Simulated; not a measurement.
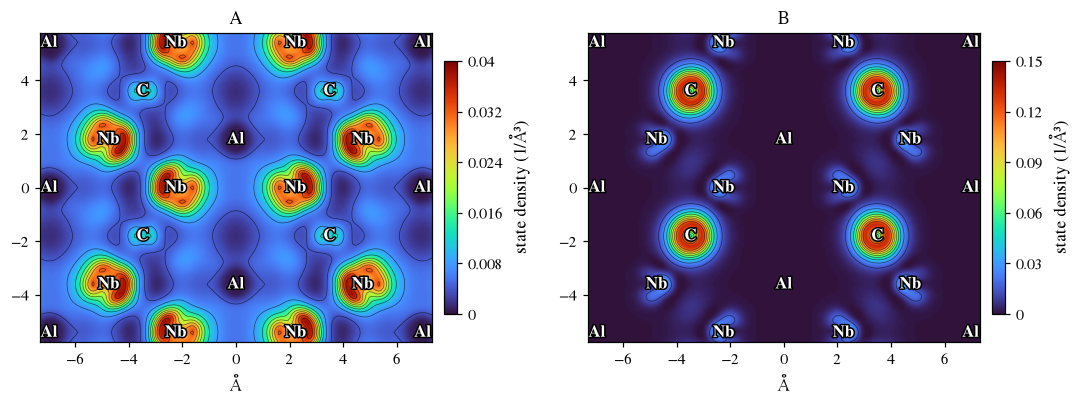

Nb2AlC: densities of the states in two energy windows, on the (110) plane of the conventional cell.

Space group P6_3/mmc; not relaxed (largest force 0.5 eV/Å); the calculation finds a residual pressure of about −6 GPa at this fixed cell. The cell comes from a database of computed structures, not from a measurement.

Method: DFT PBEsol, scalar-relativistic, plane waves, PAW.

Core electrons are frozen (PAW), so the fields are smoothed inside the atomic spheres.

> The windows, about the Fermi level, are −11.9 to −10.7 eV and −1.2 to 0.0 eV. Which panel shows which?

Panel A: −1.2 to 0.0 eV, the filled states just under the Fermi level, mainly Nb 4d (85 %) and Al 3p (10 %).
Panel B: −11.9 to −10.7 eV, a separate group of bands, mainly C 2s (55 %), Nb 4d (25 %) and Nb 5s (15 %).
The characters are Löwdin shares on a minimal set of atomic orbitals.

Timing: of two timed runs behind this (inputs of 8 atoms), the shorter took 21 s of wall time and the longer 63 s, on 2 threads of Arm Neoverse N1. The hosts were shared, and the program was a development build.
